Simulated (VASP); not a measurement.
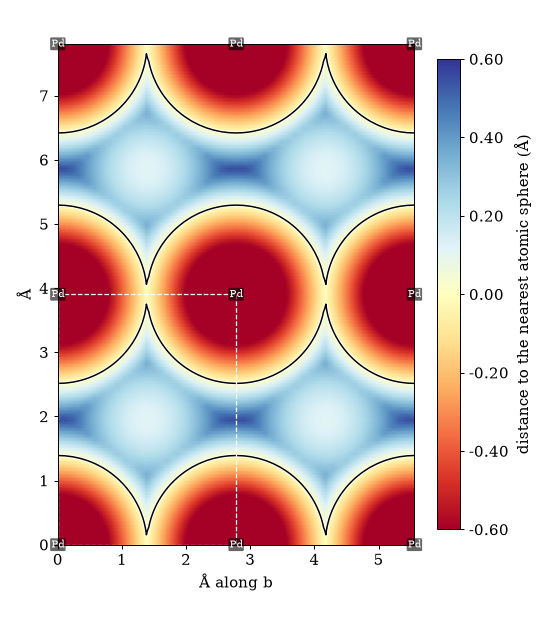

Map of the distance to the nearest atomic sphere in LiHPd (P4/mmm, No. 123), computed on the section x = 0.000 (parallel to b and c; the dashed line is one cell). The black line marks the spheres' surfaces; positive values are empty space; unlabelled circles belong to atoms above or below the section.

The atoms' radii are covalent radii (Cordero): Pd 1.39 Å, Li 1.28 Å, H 0.31 Å.

The cell is taken from a cell listed in the Materials Project, as set up for an electronic-structure calculation.

Space group P4/mmm (No. 123). a = 2.779 Å, b = 2.779 Å, c = 3.904 Å, α = 90.00°, β = 90.00°, γ = 90.00°
| atom | site | symmetry | x | y | z |
| --- | --- | --- | --- | --- | --- |
| Pd | 1a | 4/mmm | 0.0000 | 0.0000 | 0.0000 |
| Li | 1d | 4/mmm | 0.5000 | 0.5000 | 0.5000 |
| H | 1c | 4/mmm | 0.5000 | 0.5000 | 0.0000 |

### Where is the largest hole in this section, and how large is it?

At 0.000, 0.061, 0.500 (fractional), where the distance reaches 0.57 Å; it is enclosed by 2 Pd + 2 Li (then 2 Li). It is the largest hole of the crystal.

### How much of the crystal lies outside the spheres?

About 33 % of the cell's volume, and 44 % of this section's area.

### What can pass through?

The largest sphere that fits anywhere has a diameter of 1.14 Å; the largest that can travel through the crystal, about 0.6 Å.

The PBE single point behind this (3 atoms in its input) needed 22 s (wall time) on one MPI rank of AMD EPYC 9R45 (Zen 5). The command was `mpirun -np 1 vasp_std > vasp.out`. The host was shared, so the time is rough.
